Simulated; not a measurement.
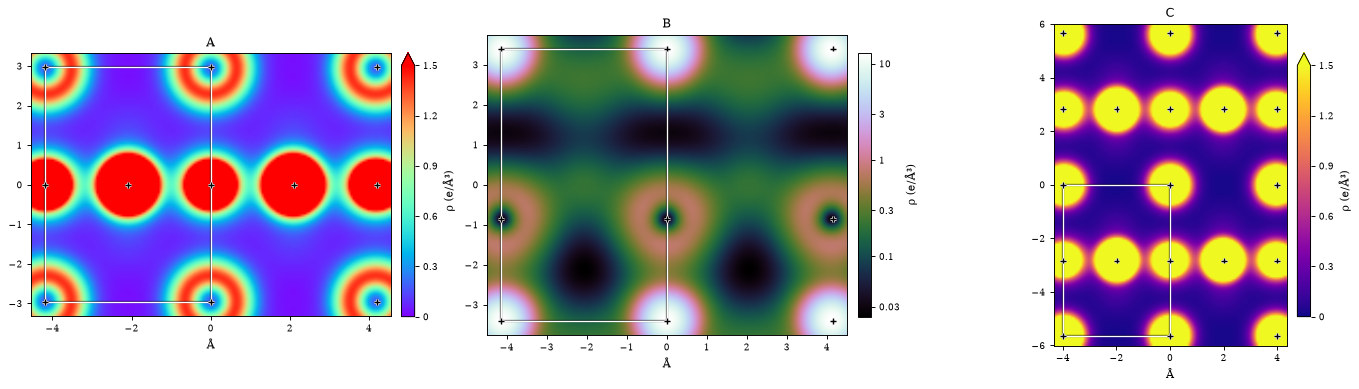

The valence pseudo-density of 3 systems, each on a plane through atoms (crosses mark nuclei in the plane).

These are results of DFT PBEsol, scalar-relativistic, plane waves, PAW, not measurements.

System 1: InP, the (100) plane of the conventional cell. Space group P6₃mc; a structure from a database of computed crystals, not necessarily the ambient phase.

```
CELL_PARAMETERS angstrom
4.14869 0.00000 0.00000
-2.07434 3.59287 0.00000
0.00000 0.00000 6.81099
ATOMIC_POSITIONS crystal
In 0.66667 0.33333 0.50022
In 0.33333 0.66667 0.00022
P 0.66667 0.33333 0.87478
P 0.33333 0.66667 0.37478
```

System 2: BaZrO3, the (11̄0) plane of the conventional cell. Space group Pm-3m; a structure from a database of computed crystals, not necessarily the ambient phase; computed pressure about −2 GPa in this cell.

```xyz
5
Lattice="4.1986 0.0000 0.0000 0.0000 4.1986 0.0000 0.0000 0.0000 4.1986" Properties=species:S:1:pos:R:3 pbc="T T T"
Ba    0.0000    0.0000    0.0000
Zr    2.0993    2.0993    2.0993
O     2.0993    0.0000    2.0993
O     2.0993    2.0993    0.0000
O     0.0000    2.0993    2.0993
```

System 3: KTaO3, the (101̄) plane of the conventional cell. Space group Pm-3m; a structure from a database of computed crystals, not necessarily the ambient phase; computed pressure about −2 GPa in this cell.

```xyz
5
Lattice="3.9991 0.0000 0.0000 0.0000 3.9991 0.0000 0.0000 0.0000 3.9991" Properties=species:S:1:pos:R:3 pbc="T T T"
K     1.9996    1.9996    1.9996
Ta    0.0000    0.0000    0.0000
O     0.0000    1.9996    0.0000
O     0.0000    0.0000    1.9996
O     1.9996    0.0000    0.0000
```

### Match each panel to its system.

Panel A is system 2, BaZrO3: the plane holds Ba, Zr and O. Zr–O (2.10 Å): ρ is about 0.67 e/Å³ halfway. Panel B is system 1, InP: the plane holds In and P. In–P (2.55 Å): ρ at the midpoint is about 0.44 e/Å³. Panel C is system 3, KTaO3: the plane holds K, Ta and O. Ta–O (2.00 Å): ρ at the midpoint is about 0.86 e/Å³.

Time and hardware: 3 timed runs behind this (inputs of 4 to 5 atoms) took 11 to 73 s of wall time each, on one thread of AMD EPYC 7R43 (Zen 3). Among them: PBEsol cell relaxation, 73 s. Launch command: `dft run input.yaml --threads 1 --pin off --max-ram 2560MiB --backend cpu --events-out ev --progress --plain --runs-dir out`. The hosts were shared with other jobs. The program was a development build.
